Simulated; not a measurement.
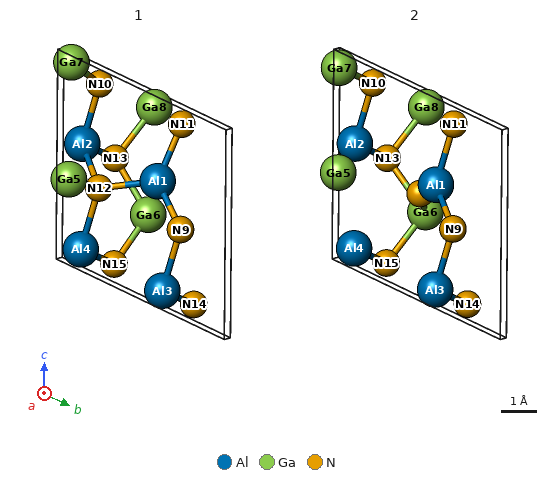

Two geometries of a defect cell of composition Al$_{4}$Ga$_{4}$N$_{7}$ (cell charge +3) (started half-way along a vacancy jump, in the symmetry of that start), drawn at one scale. One is the start of a relaxation, the other its converged end. Style: ball-and-stick. Shown: the cell of the calculation (origin shifted), from a free direction.

All numbers below come from DFT PBE, scalar-relativistic, plane waves, PAW. (plane-wave cutoff 420 eV; k-point mesh 4 × 4 × 4; occupations gaussian; smearing width 0.05 eV; no spin polarisation; atoms relaxed in a fixed cell; force threshold 0.02 eV/Å; at most 60 steps)

### Which of the two is the end point?

Structure 1 is the relaxed one. The energy falls by 20.633 eV per cell of the calculation in 12 geometry steps. The largest force component goes from 60 to 0.0066 eV/Å. The atom that moves furthest is N12 (1.44 Å roughly along [0 −3 −1]). Largest moves by element: N 1.44 Å, Ga 0.32 Å, Al 0.29 Å. The cell stays as it was. Near-neighbour distances that change, for instance: Ga5–N12 3.354 → 1.920 Å, Ga6–N12 2.124 → 3.239 Å, Al1–N12 1.132 → 1.873 Å, Al2–N12 2.513 → 1.915 Å. New near contacts form: Al2–N12 (2.51 → 1.91 Å), Al4–N12 (2.51 → 1.94 Å), Ga5–N12 (3.35 → 1.92 Å). Near contacts open: Ga6–N12 (2.12 → 3.24 Å). Among the angles between lasting bonds that change: Ga6–N15–Ga7 108.8° → 94.7°, Al1–N9–Ga6 107.5° → 94.2°, Ga5–N13–Ga6 108.8° → 96.5°. Cost: 3.3 min on 4 threads of Arm Neoverse V1, with other jobs on the host, peak memory 0.76 GiB.

Limits of the set-up: the periodic images lie only 6.0 Å apart, so the values are limited by the cell's size; the cell is charged, on a uniform background, and energies carry no finite-size correction.
